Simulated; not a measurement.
```yaml
crystal:
  lattice:
    - [3.76000, 0.00000, 0.00000]
    - [0.00000, 3.76000, 0.00000]
    - [0.00000, 0.00000, 3.76000]
  atoms:
    - { symbol: Tb, position: [0.00000, 0.00000, 0.00000] }
    - { symbol: Tl, position: [0.50000, 0.50000, 0.50000] }
```

Space group Pm-3m; the SCF solution may not be the lowest one; no Hubbard U on the f states.

Level of theory: DFT, PBE, PAW with the program's default frozen-core files, fully relativistic files with spin-orbit coupling.

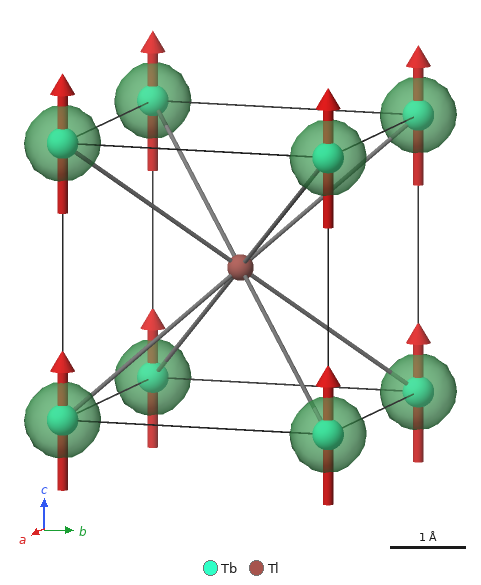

TbTl. Isosurface of the size of the magnetisation density at 3 e/Å³ (green), with the spin moments of the magnetic sites as arrows; seen slightly off an axis.

The density is the valence pseudo-density of a PAW calculation; it isn't the true density close to the nuclei.

Question: Describe the magnetic structure.

Answer: Spin moments: Tb 5.5 μB. There is one magnetic site in the cell, along [0 0 1] of the cell.

The run behind this (2 atoms in its input) took 32 s of wall time on 3 threads of Arm Neoverse V1, with a peak memory of 0.6 GiB. The host was shared with other jobs. The program was a development build.
